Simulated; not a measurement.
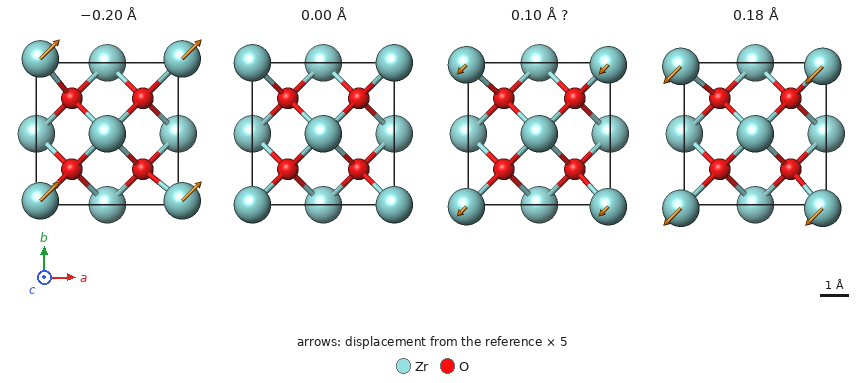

A crystal of ZrO2 (Fm-3m): a Zr atom (one in each cell of 12 atoms) is moved towards the nearest copy of atom 2 (Zr) at 3.617 Å, all else fixed. Style: ball-and-stick. Shown: the cell of the calculation, along the c axis. Orange arrows: displacements from the reference.

Computed with an electronic-structure code, DFT PBE, scalar-relativistic, plane waves, PAW. Settings: plane-wave cutoff 420 eV; k-point mesh 6 × 6 × 6; occupations gaussian; smearing width 0.05 eV; no spin polarisation. Energies (free energies at the smearing named) are counted from the relaxed crystal.

```tsv
displacement (Å)	energy change (meV/cell)
−0.20	281.1
−0.12	96.9
−0.04	10.5
0.00	0.0
0.06	23.8
0.08	42.4
0.10	?
0.14	133.1
0.16	175.6
0.18	224.8
```

One row is withheld. What is its energy?

A straight line between the two neighbours gives 72.6 meV/cell. A cubic through the four nearest rows (0.06, 0.08, 0.14, 0.16) gives, with Lagrange weights, (−0.3000)(23.8) + (1.0000)(42.4) + (0.5000)(133.1) + (−0.2000)(175.6) = 66.7 meV/cell. The calculation gives 66.7 meV/cell, so the cubic is right to the digits shown and the straight line 5.9 meV/cell too high, as the curve bends upwards here.

The whole profile:

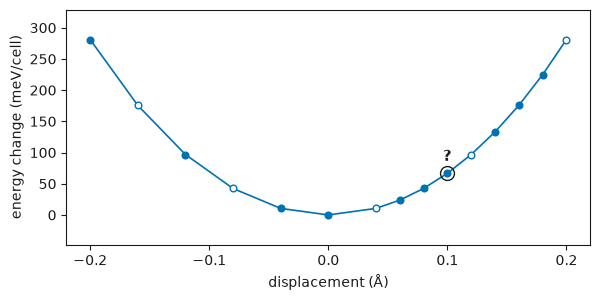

Cost: 10 of the runs behind this (PBE single point; inputs of 12 atoms) needed 6.5 to 37 s of wall time each (median 24 s), on 1 to 2 threads of AMD EPYC 7R43 (Zen 3) or Arm Neoverse V2. Launch command of the longest: `dft run input.yaml --threads 1 --pin off --max-ram 2560MiB --backend cpu --events-out ev --progress --plain --runs-dir out`. The hosts were shared, and the program was a development build.
